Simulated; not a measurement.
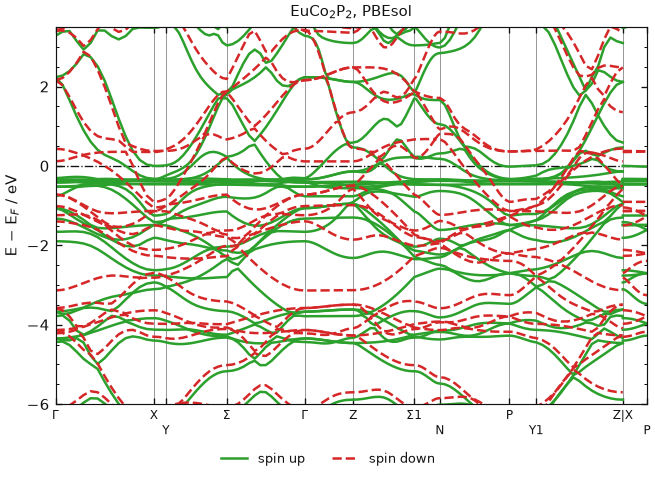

Band structure of EuCo2P2, space group I4/mmm, 5 atoms in the primitive cell (a = 3.782 Å, c = 10.870 Å (tetragonal axes)). Computed with an electronic-structure code: PBEsol, built-in PAW, collinear spin, ferromagnetic start, no spin-orbit coupling, 10×10×10 k mesh, 420 eV cutoff, Fermi-Dirac smearing of 0.05 eV. Energies are counted from the Fermi level.

A metal: bands cross the Fermi level along this path. 4 bands within 1.5 eV of the Fermi level are narrower than 0.3 eV along the path; they lie between −0.5 and −0.3 eV and signal localised states.

The run ends ferromagnetic, with 7.77 μB a cell. Without U or exact exchange the open f shell lies at the Fermi level, which spoils levels, moments and volumes. Spin-orbit coupling is left out, which matters for Eu. The magnetic state is the one that this start led to; another may lie lower. The PAW data sets were made with another functional. The cell is at −4 GPa in this functional. The cell is a database's computed one. Bands are joined in order of energy, so crossings between the computed points show as kinks or gaps. In reduced coordinates of the cell that was run, X is (0, 0, 0.5), Y is (−0.061, 0.061, 0.5), Σ is (−0.28, 0.28, 0.28), Z is (0.5, 0.5, −0.5), Σ1 is (0.28, 0.72, −0.28), N is (0, 0.5, 0), P is (0.25, 0.25, 0.25) and Y1 is (0.5, 0.5, −0.061).

Timing: the PBEsol band structure behind this (5 atoms in its input) took 2.8 min on 2 threads of AMD EPYC (Zen 3), with a peak memory of 1 GiB. Launch command: `dft run input.yaml --threads 2 --pin off --max-ram 5632MiB --backend cpu --events-out ev --progress --plain --runs-dir out`. The host was shared with other jobs. The program was a development build.
